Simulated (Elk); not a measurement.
Single-point calculation, with input and output: Ge

- system: Ge (Imma, 2 atoms in the cell)
- method: DFT, LDA (Perdew-Wang), all-electron APW+lo, Dirac cores, scalar-relativistic bands; ground state, no spin polarisation (Elk 11.2.3 (patched build))

The structure derives from a Materials Project entry. It belongs to a series of runs on one base structure; here: lmaxo = 4.

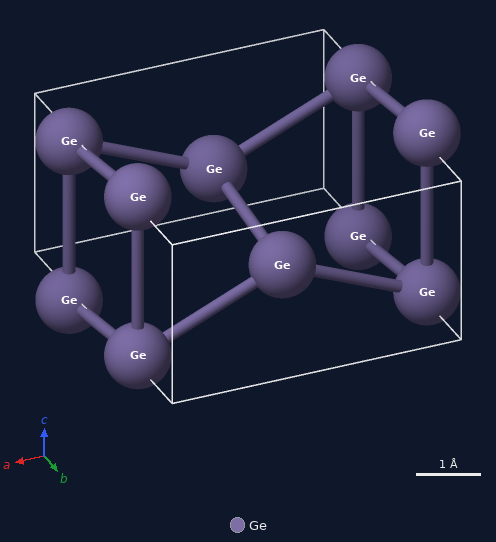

Fig. 1: The structure as given in the input (ball-and-stick view of the cell 2 times as large as that of the calculation, set on its symmetry axes, seen at an oblique angle).

### The input (elk.in)
```
tasks
  0

xctype
  3

rgkmax
  7.5

gmaxvr
  14.0

lmaxapw
  9

lmaxo
  4

lmaxi
  2

nrmtscf
  1.5

lradstp
  4

nempty
  5

epspot
  1e-06

epsengy
  0.0001

maxscl
  150

swidth
  0.002

sppath
  './'

avec
  -4.71656365500 5.00940506390 2.71543628560
  4.71656365500 -5.00940506390 2.71543628560
  4.71656365500 5.00940506390 -2.71543628560

atoms
  1
  'Ge.in'
  2
  0.185943000000 0.935943000000 0.250000000000   0.000 0.000 0.000
  0.814057000000 0.064057000000 0.750000000000   0.000 0.000 0.000

ngridk
  12 12 12
```

Machine: 1 thread of Arm Neoverse V2, 24 GiB of memory available, shared host.

Run as:
```bash
OMP_NUM_THREADS=1 elk
```

### Standard output
```
┌─────────────────────────────────┐
│ Elk code version 11.2.3 started │
└─────────────────────────────────┘

┌──────────────────┐
│ Current task : 0 │
└──────────────────┘

Info(findsymcrys): atomic basis shift (lattice) :
   0.000000000      0.5000000000       0.000000000
See GEOMETRY.OUT for new atomic positions

Warning(gndstate): core states of species 1 leak from the muffin-tin :   0.5085435231E-03

┌──────────────────┐
│ Elk code stopped │
└──────────────────┘
```

### INFO.OUT (set-up, first and last loops)
```
┌─────────────────────────┐
│ Elk code version 11.2.3 │
└─────────────────────────┘

All units are atomic (Hartree, Bohr, etc.)

┌─────────────────────────────────────────────────┐
│ Ground-state run starting from atomic densities │
└─────────────────────────────────────────────────┘

Lattice vectors :
  -4.716563655       5.009405064       2.715436286
   4.716563655      -5.009405064       2.715436286
   4.716563655       5.009405064      -2.715436286

Reciprocal lattice vectors :
 -0.1159967582E-16  0.6271388745       1.156938452
  0.6660765938      0.1813635920E-16   1.156938452
  0.6660765938      0.6271388745      0.3224165741E-16

Unit cell volume      :    256.6323843
Brillouin zone volume :   0.9665585039

Muffin-tin inner radius fraction :   0.1000000000E-01

Nuclei treated as point charges

Species : 1 (Ge)
 parameters loaded from : Ge.in
 name : germanium
 nuclear charge    :   -32.00000000
 electronic charge :    32.00000000
 atomic mass :    132414.6196
 muffin-tin radius :    2.330000000
 number of radial points in muffin-tin :    749
 inner part over the whole radius :   0.9551148499E-02
 number on inner part of muffin-tin    :    533
 approximate nuclear radius :   0.7637961215E-04
 number of mesh points to nuclear radius :    269
 atomic positions (lattice), magnetic fields (Cartesian) :
  1 :   0.18594300  0.43594300  0.25000000    0.00000000  0.00000000  0.00000000
  2 :  -0.18594300 -0.43594300 -0.25000000    0.00000000  0.00000000  0.00000000

Total number of atoms per unit cell :    2
Total muffin-tin volume :    105.9708378
 ratio of muffin-tin to unit cell volume :   0.4129285481

Spin treatment :
 spin-unpolarised

Number of Bravais lattice symmetries :    8
Number of crystal symmetries         :    8
Crystal has inversion symmetry
Real symmetric eigensolver will be used

k-point grid :     12    12    12
k-point offset :    0.000000000       0.000000000       0.000000000
k-point set is reduced with full crystal symmetry group
Total number of k-points :      280

Muffin-tin radius times maximum |G+k| :    7.500000000
 using average radius
Maximum |G+k| for APW functions       :    3.218884120
Maximum (1/2)|G+k|²                   :    5.180607490
Maximum |G| for potential and density :    14.00000000
Constant for pseudocharge density :    8
 order of it for each species :   13
 order of it for pair densities of each species (exact exchange by exxq0 0: 13) :   11
Radial integration step length :    4

G-vector grid sizes :     35    35    35
Number of G-vectors :    11887

Maximum angular momentum used for
 APW functions            :    9
 outer part of muffin-tin :    4
 inner part of muffin-tin :    2

Total nuclear charge    :   -64.00000000
Total core charge       :    36.00000000
Total valence charge    :    28.00000000
Total excess charge     :    0.000000000
Total electronic charge :    64.00000000

Effective Wigner radius, rₛ :   0.9855552110

Number of empty states         :     10
Total number of valence states :     25
Total number of core states    :     36

Third-order local-orbitals added for an l without core states : T
Total number of local-orbitals :     40

Exchange-correlation functional :      3     0     0
 Perdew-Wang/Ceperley-Alder, Phys. Rev. B 45, 13244 (1992)
 gradient requirement :    0
 local density approximation (LDA)

Smearing type :    3
 Fermi-Dirac
Smearing width :   0.2000000000E-02
Effective electronic temperature (K) :    631.5500496

Mixing type :    3
 Broyden mixing, J. Phys. A: Math. Gen. 17, L317 (1984)

Kohn-Sham potential initialised from atomic data

┌──────────────────────────────┐
│ Self-consistent loop started │
└──────────────────────────────┘

┌─────────────────┐
│ Loop number : 1 │
└─────────────────┘

Energies :
 Fermi                       :     0.14860196247852
 sum of occupied eigenvalues :     -2415.2372890217
 electron kinetic            :      4277.5478294678
 core electron kinetic       :      3963.7804908613
 Coulomb                     :     -8316.7487785866
 Coulomb potential           :     -6486.5822654211
 nuclear-nuclear             :     -580.46707012998
 electron-nuclear            :     -8999.0303007049
 Hartree                     :      1262.7485922482
 Madelung                    :     -5073.4576458761
 xc potential                :     -206.20285306841
 exchange                    :     -147.74262259902
 correlation                 :     -5.7466172557344
 electron entropic           :    -0.28095129692350E-03
 total energy                :     -4192.6904699249

Charges :
 core                        :    36.00000000
 valence                     :    28.00000000
 interstitial                :    3.421328082
 muffin-tins (core leakage)
  species : 1 (Ge)
   atom 1                    :    30.28933596     (  0.5267709743E-03)
   atom 2                    :    30.28933596     (  0.5267709743E-03)
 total in muffin-tins        :    60.57867192
 total calculated charge     :    63.99882698
 total charge                :    64.00000000
 error                       :   0.1173015809E-02

[... loops left out ...]

┌──────────────────┐
│ Loop number : 15 │
└──────────────────┘

Energies :
 Fermi                       :     0.24242325211974
 sum of occupied eigenvalues :     -2410.4113423485
 electron kinetic            :      4279.2253235859
 core electron kinetic       :      3964.0822382928
 Coulomb                     :     -8318.0041268619
 Coulomb potential           :     -6486.2223944992
 nuclear-nuclear             :     -580.46707012998
 electron-nuclear            :     -9001.9050152402
 Hartree                     :      1264.3679585083
 Madelung                    :     -5074.8929296123
 xc potential                :     -203.41427143526
 exchange                    :     -147.82903351636
 correlation                 :     -5.7486913115892
 electron entropic           :    -0.28471730980492E-03
 total energy                :     -4192.3568128212

Charges :
 core                        :    36.00000000
 valence                     :    28.00000000
 interstitial                :    3.397460662
 muffin-tins (core leakage)
  species : 1 (Ge)
   atom 1                    :    30.30126967     (  0.5085435231E-03)
   atom 2                    :    30.30126967     (  0.5085435231E-03)
 total in muffin-tins        :    60.60253934
 total calculated charge     :    63.99887233
 total charge                :    64.00000000
 error                       :   0.1127674967E-02

┌──────────────────────────────┐
│ Self-consistent loop stopped │
└──────────────────────────────┘

Warning : core states of species 1 leak from the muffin-tin :   0.5085435231E-03

Wrote STATE.OUT
```

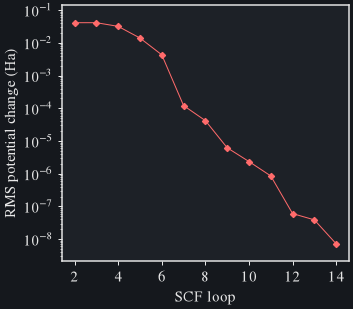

Fig. 2: Convergence of the self-consistent field: RMS potential change against the SCF loop. The residual falls almost steadily, with no more than small rises.

### Summary

| quantity | value |
| --- | --- |
| outcome | converged |
| space group (tolerance 0.01 Å) | Imma (74) |
| total energy | −4192.356813 hartree |
| Fermi energy | 0.242423 hartree |
| wall time | 39 s |
| peak memory | 0.07 GiB |

### Remarks

Settings noted for this run: lmaxo = 4. These settings are looser than, or depart from, a standard set-up, so the numbers are not reference values for this system. The program warns: core states of species 1 leak from the muffin-tin.
